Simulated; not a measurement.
## Al₆BN₆: geometry relaxation (part 1 of 5)

System: Al₆BN₆ (slab, 13 atoms in the cell).
Method: DFT r2SCAN, scalar-relativistic, plane waves, PAW, spin-polarised.

The structure derives from an entry of the Crystallography Open Database. The input holds or restrains some coordinates. It belongs to a series of runs on one base structure; here: B put at a top N site.

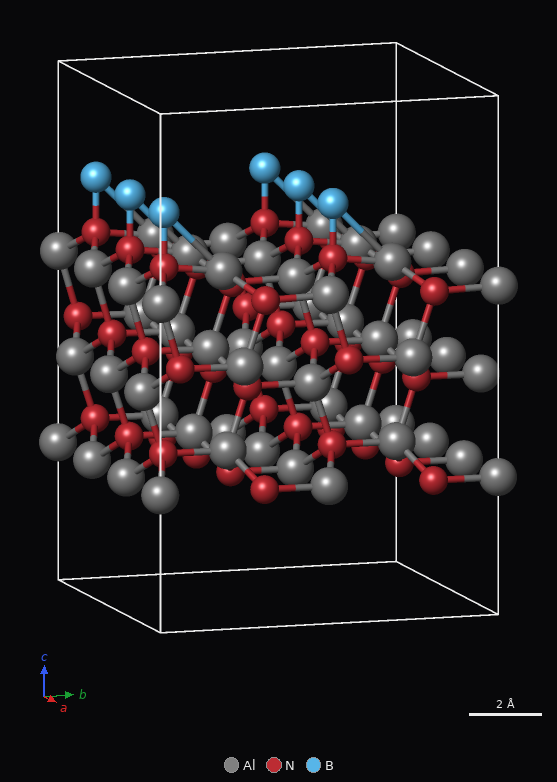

Fig. 1: The structure as given in the input (ball-and-stick view of the 3 × 2 repeat of the cell, with the vacuum cut short, seen slightly off an axis). An atom can appear more than once, as a periodic image.

## Results in brief

| quantity | value |
| --- | --- |
| outcome | converged under the restraints of the input |
| electrons treated | 51 |
| free energy | −5719.7459 eV |
| work function, top face | 5.77 eV |
| work function, bottom face | 3.50 eV |
| Fermi energy | 0.371 eV |
| gap on the k-point mesh | none (metallic) |
| net moment of the cell | 0.19 μB |
| integrated absolute moment | 0.40 μB |
| final volume | 390.95 Å³ |
| work function (upper face) | 5.77 eV |
| largest force (length of the vector) at the end, held atoms and coordinates included | 2.596 eV/Å |
| hardware | 2 threads of AMD EPYC (Zen 3), 32 GiB of memory available, shared host |
| wall time | 30 min (CPU time 60 min) |
| peak memory | 2.3 GiB |

## Remarks

The electronic state found may not be the lowest one. Notes on the run: the exchange-correlation potential is rough where the density is thin.

## Input
```yaml
crystal:
  lattice:
    - [3.1066653449, 0.0, 0.0]
    - [0.0, 4.9784048534, 0.0]
    - [0.0, 0.0, 25.277719256]
  atoms:
    - { symbol: Al, position: [0.0, 0.9983070978, 0.3362645148] }
    - { symbol: "N", position: [0.0, 0.6166929022, 0.3362645148] }
    - { symbol: Al, position: [0.5, 0.4983070978, 0.371743073] }
    - { symbol: "N", position: [0.5, 0.1166929022, 0.371743073] }
    - { symbol: Al, position: [0.5, 0.9983070978, 0.4427001897] }
    - { symbol: "N", position: [0.5, 0.6166929022, 0.4427001897] }
    - { symbol: Al, position: [0.0, 0.4963504973, 0.4760801696] }
    - { symbol: "N", position: [0.0, 0.1166534313, 0.4769050737] }
    - { symbol: Al, position: [0.0, 1.0037512033, 0.5515439175] }
    - { symbol: "N", position: [0.0, 0.62230364, 0.5490497368] }
    - { symbol: Al, position: [0.5, 0.4730790292, 0.5738905402] }
    - { symbol: "N", position: [0.5, 0.1216986231, 0.5815206625] }
    - { symbol: B, position: [0.5, 0.1216986231, 0.6432350911], spin: 1.0 }
basis:
  ecutwfc: 500
kpoints:
  mp_grid: { grid: [9, 6, 1] }
hamiltonian:
  xc: r2scan
scf:
  occupations: { method: gaussian, width: 0.05 }
output:
  forces: true
  eigenvalues: true
  populations: true
  write_density: true
  write_potential: true
  elf: true
  volumetric_format: npy
magnetization:
  spin_polarized: true
relax:
  adjacent_minimum: "off"
  f_tol: 0.03
  max_steps: 70
  constraints: [{ sites: [0, 1, 2, 3, 4, 5] }]
efield:
  axis: 3
  dipole_correction: true
  ramp_width: 0.04
```

Launched with:
```bash
dft run input.yaml --threads 2 --pin off --max-ram 5120MiB --backend cpu --events-out ev --progress --plain --runs-dir out
```

## What the program printed
```
Engine: dft, x86_64-unknown-linux-gnu
Pseudopotentials: kind: paw
Pseudopotential: Al, paw, valence charge 3, recommended cutoff 500 eV (meta_gga), Al.paw
Pseudopotential: N, paw, valence charge 5, recommended cutoff 500 eV (meta_gga), N.paw
Pseudopotential: B, paw, valence charge 3, recommended cutoff 500 eV (meta_gga), B.paw
Functional definition: r2SCAN
  parameter k0 = 0.174
  parameter k1 = 0.065
  parameter a1 = 4.9479
  exchange = r2scan_x(k0 = k0, k1 = k1, a1 = a1)
  correlation = r2scan_c
Crystal: 13 atoms, lattice volume = 390.951 Å³
Basis set: ecut = 500 eV, 9965 PW (Γ), exchange–correlation on 96×160×768 points (64 copies of the dense FFT grid, shifted against one another)
Bands: 39, of which v1, the nominal top of the filled ones, is band 26 counted from 1 (25 counted from 0)
Symmetry: 2 space group operations
k-points: 20 of 54 (time reversal used)
Non-local potential: Al, projectors of the file, l = 0: 2, l = 1: 2, l = 2: 1
Non-local potential: N, projectors of the file, l = 0: 2, l = 1: 2, l = 2: 1
Non-local potential: B, projectors of the file, l = 0: 2, l = 1: 2, l = 2: 1
PAW form: soft (Blöchl's): semilocal exchange-correlation on the pseudo side does not see the compensation charge
PAW frozen core: Al, regenerated for the run's functional (the file was generated under x = pbe(κ = 0.804, μ = 0.2195149727645171), c = pbe(β = 0.06672455060314922))
PAW frozen core: N, regenerated for the run's functional (the file was generated under x = pbe(κ = 0.804, μ = 0.2195149727645171), c = pbe(β = 0.06672455060314922))
PAW frozen core: B, regenerated for the run's functional (the file was generated under x = pbe(κ = 0.804, μ = 0.2195149727645171), c = pbe(β = 0.06672455060314922))
PAW one-centre angular grid: Al, 302 points (default); XC on 160 Gauss nodes
PAW one-centre angular grid: N, 302 points (default); XC on 160 Gauss nodes
PAW one-centre angular grid: B, 302 points (default); XC on 160 Gauss nodes
Initial density: superposition of atomic densities (neutral atoms: chi_scale 0, normalization atom)
Starting moments: Σ|m| = 1 μB on 1 of 13 sites
Initial wavefunctions: pseudopotential atomic-orbital guess
Functional: x = r2scan, c = r2scan; τ floored in thin density (d = 2e-4 eV/Å³)
```
